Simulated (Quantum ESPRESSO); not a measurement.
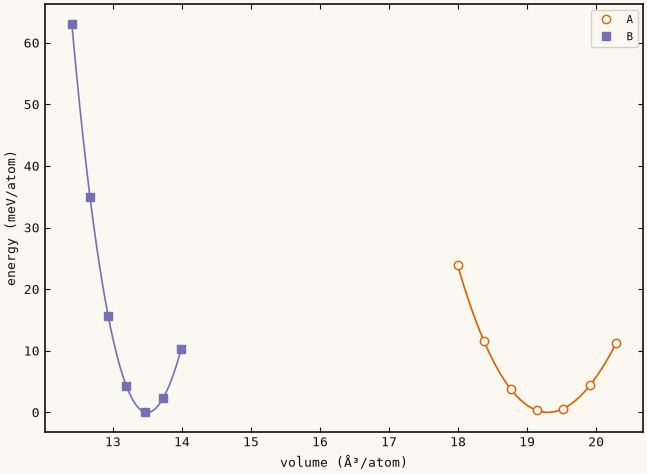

The figure compares two calculations of the energy against volume, each curve from its own zero. The first is for AlRh, space group Pm-3m (No. 221).

The cell holds 2 atoms.

Computed with Quantum ESPRESSO 7.5: plane-wave DFT, no spin polarisation; energies at scaled volumes of the given cell, shape and fractions fixed, counted from the fit's minimum, third-order Birch-Murnaghan fit. Level: PBE.

- k mesh: 9×9×9
- occupations: Fermi–Dirac
- smearing width: 0.05 eV
- potentials: SSSP 1.3 efficiency PBE
- wave cutoff: 816.3 eV
- density cutoff: 5987 eV

In the second, Rh is replaced by Sc on all its sites, which gives ScAl in the same structure. The second calculation uses k mesh 8×8×8.

Which of A and B is the second calculation, and what did the change do?

A. The equilibrium volume rises from 13.50 to 19.30 Å³/atom (+43 %) and the bulk modulus falls from 196 to 77 GPa (−61 %).

V0 and the bulk modulus come from third-order Birch–Murnaghan fits.

Run times: of two timed runs behind this (PBE equation of state; inputs of 2 atoms), the shorter took 83 s of wall time and the longer 1.9 min, on one thread of Arm Neoverse V1 or Arm Neoverse V2. Launch command: `OMP_NUM_THREADS=1 pw.x -in pw.in > pw.out`. The hosts were shared with other jobs, which can slow a run.
